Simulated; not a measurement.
System: WS₂, space group P-3m1 (No. 164).

The given structure:
```yaml
crystal:
  lattice:
    - [3.18141, 0.00000, 0.00000]
    - [-1.59071, 2.75518, 0.00000]
    - [0.00000, 0.00000, 23.68815]
  atoms:
    - { symbol: W, position: [0.33333, 0.66667, 0.63794] }
    - { symbol: W, position: [0.66667, 0.33333, 0.36206] }
    - { symbol: S, position: [0.33333, 0.66667, 0.29624] }
    - { symbol: S, position: [0.66667, 0.33333, 0.57210] }
    - { symbol: S, position: [0.33333, 0.66667, 0.42790] }
    - { symbol: S, position: [0.66667, 0.33333, 0.70376] }
```

How it was computed, with an electronic-structure code: one atom of a crystal moved along a line, all else fixed, by plane-wave density functional theory with PAW datasets, free energies less that of the undisturbed cell, pressure positive in compression; scalar-relativistic. Level: r2SCAN, no spin polarisation.

```json
{"setting": "wave cutoff", "value": "500 eV"}
{"setting": "k mesh", "value": "12×12×2"}
{"setting": "occupations", "value": "Gaussian"}
{"setting": "smearing width", "value": "0.05 eV"}
{"setting": "k shift", "value": "(0, 0, 0) (mesh steps)"}
{"setting": "start", "value": "relaxed"}
{"setting": "moved atom", "value": "4"}
{"setting": "direction", "value": "(0, 0, 1) (Cartesian unit vector)"}
```

Describe the result: the energy change, force along the direction (sum over moved atoms) and pressure against displacement. The displacement takes the values −0.300, −0.150, 0.000, 0.225 Å.

The energy rises on both sides of the starting structure, which is therefore the lowest of these points. The energy change is 0.6741 eV/cell at displacement −0.300 Å and 0.5521 eV/cell at 0.225 Å; the lowest computed point is at displacement 0.000 Å (0.0000 eV/cell), and no other minimum shows. The force along the direction (sum over moved atoms) falls from 3.95 eV/Å at displacement −0.300 Å to −5.22 eV/Å at 0.225 Å, and changes sign near 0.00 Å. The pressure rises from −3.034 GPa at displacement −0.300 Å to 3.901 GPa at 0.225 Å, and changes sign near 0.00 Å.

```tsv
displacement (Å)	energy change (eV/cell)	force along the direction (sum over moved atoms) (eV/Å)	pressure (GPa)
-0.300	0.6741	3.95	-3.034
-0.150	0.1896	2.38	-1.791
0.000	0.0000	0.00	-0.004
0.225	0.5521	-5.22	3.901
```

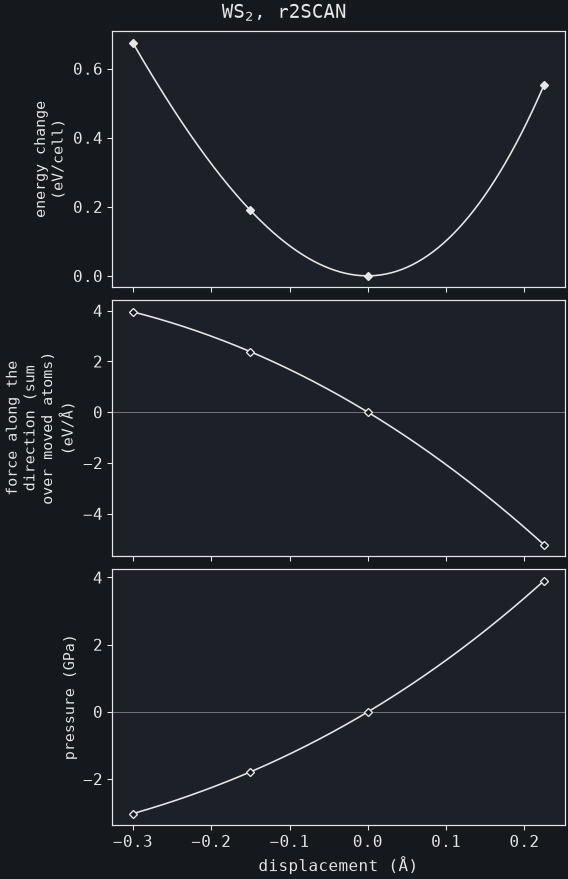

Time and hardware: 4 of the runs behind this (r2SCAN single point; inputs of 6 atoms) needed 28 to 58 s of wall time each, on one thread of Intel Xeon at 2.7 GHz. Launch command: `dft run input.yaml --threads 1 --pin off --max-ram 2560MiB --backend cpu --events-out ev --progress --plain --runs-dir out`. The hosts were shared, and the program was a development build.
